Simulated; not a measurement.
Input file:

```
crystal:
  lattice:
    - [8.7730137509, 8.7730137509, 0.0]
    - [8.7730137509, 0.0, -8.7730137509]
    - [0.0, 8.7730137509, -8.7730137509]
  atoms:
    - { symbol: Na, position: [0.5, 1.0, 1.0] }
    - { symbol: Cs, position: [0.5, 0.0, 0.5] }
    - { symbol: Cs, position: [0.5, 0.5, 0.0] }
    - { symbol: Cs, position: [0.5, 0.5, 0.5] }
    - { symbol: Cs, position: [0.75, 0.25, 0.25] }
    - { symbol: Cs, position: [0.0, 1.0, 1.0] }
    - { symbol: Cs, position: [0.75, 0.25, 0.75] }
    - { symbol: Cs, position: [0.0, 0.0, 0.5] }
    - { symbol: Cs, position: [0.75, 0.75, 0.25] }
    - { symbol: Cs, position: [0.0, 0.5, 0.0] }
    - { symbol: Cs, position: [0.75, 0.75, 0.75] }
    - { symbol: Cs, position: [0.0, 0.5, 0.5] }
    - { symbol: Cs, position: [0.25, 0.25, 0.25] }
    - { symbol: Cs, position: [0.25, 0.25, 0.75] }
    - { symbol: Cs, position: [0.25, 0.75, 0.25] }
    - { symbol: Cs, position: [0.25, 0.75, 0.75] }
    - { symbol: Br, position: [0.375, 0.875, 0.875] }
    - { symbol: Br, position: [0.375, 0.875, 0.375] }
    - { symbol: Br, position: [0.375, 0.375, 0.875] }
    - { symbol: Br, position: [0.375, 0.375, 0.375] }
    - { symbol: Br, position: [0.625, 0.125, 0.125] }
    - { symbol: Br, position: [0.875, 0.875, 0.875] }
    - { symbol: Br, position: [0.625, 0.125, 0.625] }
    - { symbol: Br, position: [0.875, 0.875, 0.375] }
    - { symbol: Br, position: [0.625, 0.625, 0.125] }
    - { symbol: Br, position: [0.875, 0.375, 0.875] }
    - { symbol: Br, position: [0.625, 0.625, 0.625] }
    - { symbol: Br, position: [0.875, 0.375, 0.375] }
    - { symbol: Br, position: [0.125, 0.125, 0.125] }
    - { symbol: Br, position: [0.125, 0.125, 0.625] }
    - { symbol: Br, position: [0.125, 0.625, 0.125] }
    - { symbol: Br, position: [0.125, 0.625, 0.625] }
  host:
    lattice:
      - [4.3865068755, 0.0, 0.0]
      - [0.0, 4.3865068755, 0.0]
      - [0.0, 0.0, 4.3865068755]
    atoms:
      - { symbol: Cs, position: [0.0, 0.0, 0.0] }
      - { symbol: Br, position: [0.5, 0.5, 0.5] }
basis:
  ecutwfc: 420
  xc_grid: 2
kpoints:
  mp_grid: { grid: [2, 2, 2], shift: [0.0, 0.0, 0.0] }
hamiltonian:
  xc: pbe
scf:
  occupations: { method: gaussian, width: 0.01 }
output:
  forces: true
  stress: false
  eigenvalues: true
  charged_corrections:
    defect_position: [0.5, 1.0, 1.0]
    epsilon: [[9.5485, 0.0, 0.0], [0.0, 9.5485, 0.0], [0.0, 0.0, 9.5485]]
  write_density: true
  write_potential: true
  elf: true
  volumetric_format: npy
relax:
  adjacent_minimum: "off"
  f_tol: 0.025
  max_steps: 45
```

Launched as:

```sh
dft run input.yaml --threads 4 --pin off --max-ram 6144MiB --backend cpu --events-out ev --progress --plain --runs-dir out
```

The fields are those of the relaxed geometry.

Theory: DFT PBE, scalar-relativistic, plane waves, PAW.

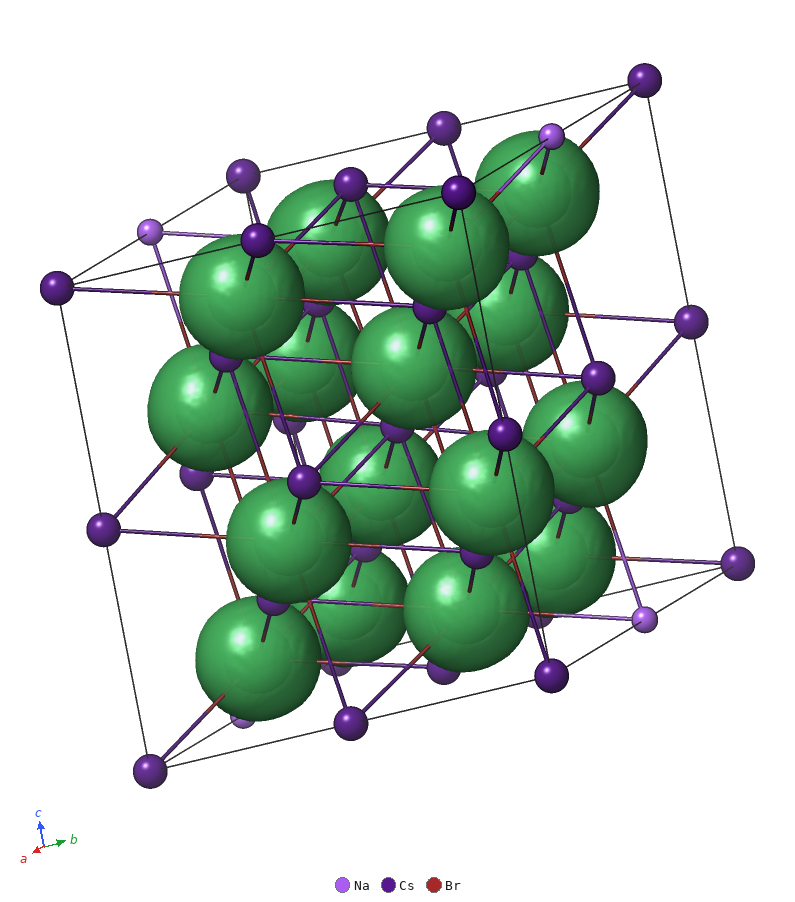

Cs15NaBr16 (cell with a defect). Isosurface of the electron localisation function at 0.8 (green), seen slightly off an axis. Core shells and regions of very low density are left out. Sticks mark near contacts.

Describe the localisation domains.

Answer. The surface consists of 16 regions wrapped around Br (the valence shell of each), counted in one cell of 32 atoms. Any copies at cell faces, edges or corners count once. Profiles from the grid: Na–Br (3.66 Å): the ELF is about 0.40 at the midpoint and 0 at its lowest between the atoms: an ionic contact with no shared pair. Cs–Br (3.72 Å): the ELF is about 0.05 at the midpoint; a closed-shell, largely ionic contact.

Does the calculation make it a metal, or give it a gap?

Answer. It is gapped, with a Kohn–Sham gap of 3.9 eV on the k-point mesh (the band edges may lie off the mesh, which would make the gap smaller).

The PBE relaxation behind this (32 atoms in its input) took 50 s on 4 threads of Arm Neoverse V1, with a peak memory of 3.6 GiB. The machine was shared, so the time is rough. The program was a development build.
